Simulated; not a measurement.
The structure in question:

```
CELL_PARAMETERS angstrom
3.14602 0.00000 0.00000
-1.57301 2.72463 0.00000
0.00000 0.00000 12.72744
ATOMIC_POSITIONS crystal
W 0.33255 0.66745 0.25000
W 0.66510 0.33255 0.75000
S 0.33177 0.66589 0.62682
S 0.66588 0.33411 0.12682
S 0.33177 0.66589 0.87318
S 0.66588 0.33411 0.37318
```

Describe the structure that this file defines.

Answer. The material is WS$_{2}$. Within 0.01 Å the space group is P6_3/mmc (No. 194), primitive hexagonal: 2H molybdenite (MoS₂) type. The cell has 6 atoms, namely 2 W, 4 S. The polyhedra are WS6 trigonal prisms; they share edges. Each W has six S in a trigonal prismatic arrangement at 2.40 Å. S is linked to three W in a trigonal pyramidal arrangement at 2.40 Å. Some metal-metal contacts may not be counted. The contacts within bonding distance build WS2 layers parallel to (001).

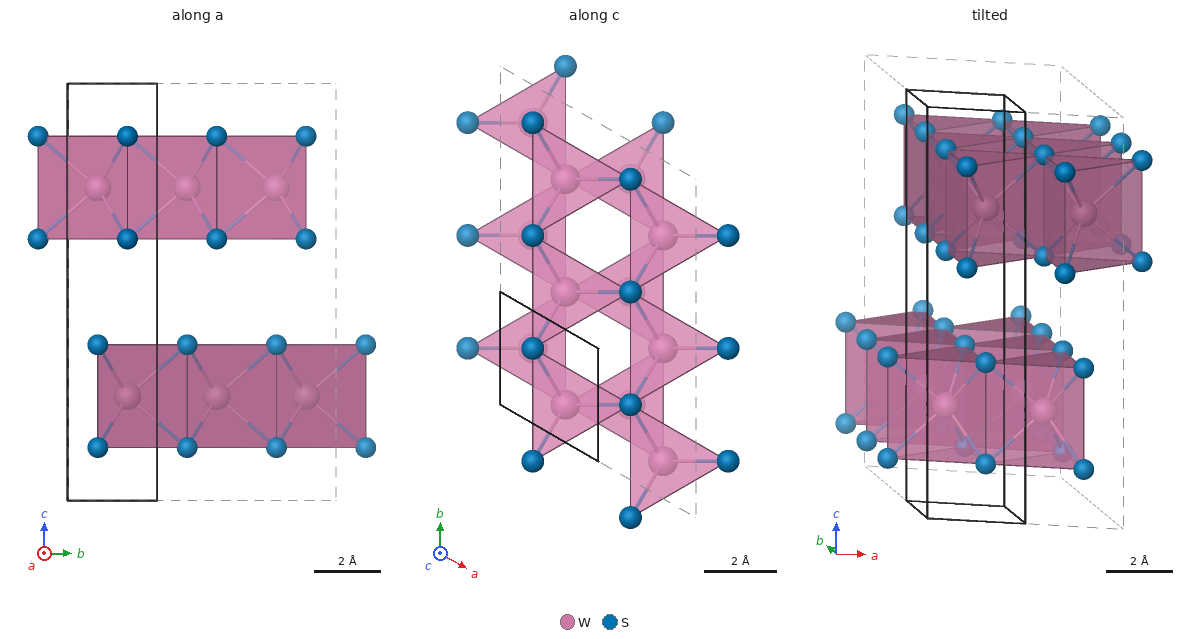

The structure above is drawn in polyhedral style and viewed along the a axis, along the c axis and slightly off an axis. 2×3×1 cells are drawn; the solid outline is the unit cell. Some atoms of the next cells are drawn as well. Colours: tungsten pink, sulfur blue.

Origin of the cell: a structure as deposited in the Crystallography Open Database. The final geometry of a relaxation with the program, DFT PBEsol, scalar-relativistic, plane waves, PAW is shown.

Run time: the PBEsol cell relaxation behind this (6 atoms in its input) took 29 s (wall time) on 2 threads of Intel Xeon Platinum 8488C (Sapphire Rapids), with a peak memory of 0.62 GiB. The command was `dft run input.yaml --threads 2 --pin off --max-ram 5120MiB --backend cpu --events-out ev --progress --plain --runs-dir out`. The host was shared with other jobs. The program was a development build.
